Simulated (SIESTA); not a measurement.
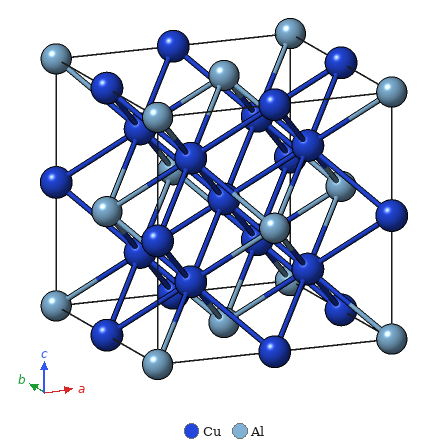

System: AlCu₃, space group Fm-3m (No. 225). The picture shows the conventional cell.

Starting cell:
```xyz
4
Lattice="0.0000 2.8880 2.8880 2.8880 0.0000 2.8880 2.8880 2.8880 0.0000" Properties=species:S:1:pos:R:3 pbc="T T T"
Cu    4.3320    4.3320    4.3320
Cu    1.4440    1.4440    1.4440
Cu    2.8880    2.8880    2.8880
Al    0.0000    0.0000    0.0000
```

Method: DFT in numerical atomic orbitals with pseudopotentials, no spin polarisation; energies at scaled volumes of the given cell, shape and fractions fixed, counted from the fit's minimum, third-order Birch-Murnaghan fit (SIESTA 5.4.2). Level: PBEsol.

- k mesh: 8×8×8
- occupations: Fermi–Dirac
- smearing width: 0.05 eV
- potentials: PseudoDojo 0.4 standard, converted to PSML, two zetas on semicore shells
- program settings: basis DZP, mesh cutoff 800 Ry

Describe the result: the energy and pressure against volume. The volume takes the values 11.32, 11.56, 11.80, 12.04, 12.28, 12.53, 12.77 Å³/atom.

A third-order Birch–Murnaghan fit gives V0 = 12.12 Å³/atom, B0 = 152 GPa and B′ = 4.2. The energy is 28.00 meV/atom at volume 11.32 Å³/atom and 14.96 meV/atom at 12.77 Å³/atom; the lowest computed point is at volume 12.04 Å³/atom (0.23 meV/atom), and no other minimum shows. The pressure falls from 11.79 GPa at volume 11.32 Å³/atom to −7.26 GPa at 12.77 Å³/atom, and changes sign near 12.12 Å³/atom.

```
volume (Å³/atom)  energy (meV/atom)  pressure (GPa)
           11.32              28.00           11.79
           11.56              13.23            7.89
           11.80               4.01            4.25
           12.04               0.23            0.93
           12.28               1.12           -1.90
           12.53               6.03           -4.67
           12.77              14.96           -7.26
```

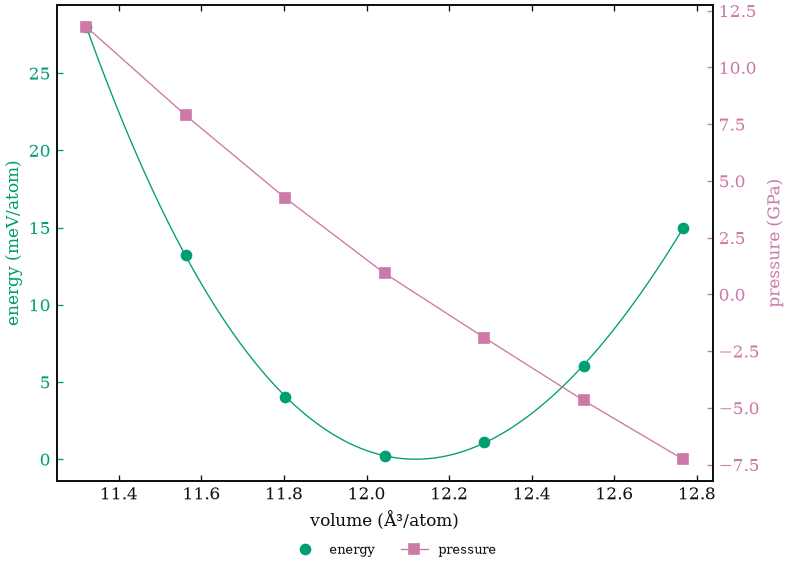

Limits of the calculation: mulliken charges mean little with such far-reaching orbitals; short basis over semicore shells.

The PBEsol equation of state behind this (4 atoms in its input) took 18 min (wall time) on one thread of Arm Neoverse V1. The host was shared with other jobs.
